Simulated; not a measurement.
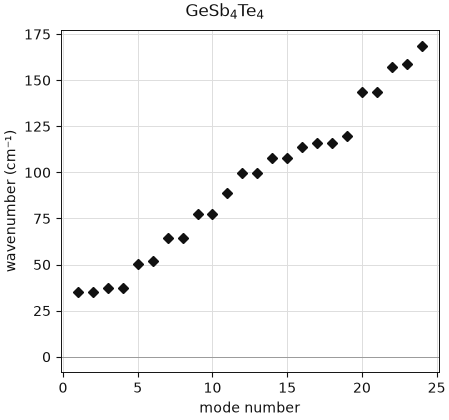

Plotted: zone-centre optical phonon frequencies (the three acoustic modes are left out) for GeSb₄Te₄, space group P-3m1 (No. 164).

The given structure:
```
CELL_PARAMETERS angstrom
4.26655 0.00000 0.00000
-2.13328 3.69494 0.00000
0.00000 0.00000 16.97954
ATOMIC_POSITIONS crystal
Ge 0.00000 0.00000 0.00000
Sb 0.33333 0.66667 0.54590
Sb 0.66667 0.33333 0.45410
Sb 0.66667 0.33333 0.78721
Sb 0.33333 0.66667 0.21279
Te 0.33333 0.66667 0.90311
Te 0.66667 0.33333 0.09689
Te 0.00000 0.00000 0.68615
Te 0.00000 0.00000 0.31385
```

Calculation: harmonic phonon frequencies at the zone centre with atoms at rest in the given cell, without the long-range term of polar modes, the three translations left out, imaginary frequencies are negative; plane waves with PAW datasets, Γ-centred k mesh. Level: PBEsol, no spin polarisation.

wave cutoff 420 eV; k mesh 12×12×2; occupations Fermi–Dirac; smearing width 0.15 eV; pressure 0 GPa; phonon method linear response.

Q: Is the structure dynamically stable by these modes?

A: No frequency is imaginary, so the structure is stable to these displacements (zone-boundary modes weren't tested here).

Q: What is the highest frequency?

A: The highest mode lies at 168.8 cm⁻¹.

Keep in mind: metal sensitive to the k mesh.

Run time: the PBEsol phonon run behind this needed 12 min on 4 threads of AMD EPYC 7R43 (Zen 3), with a peak memory of 6 GiB. Launch command: `dft run input.yaml --threads 4 --pin off --max-ram 12288MiB --backend cpu --events-out ev --progress --plain --runs-dir out`. The host was shared with other jobs. The program was a development build.
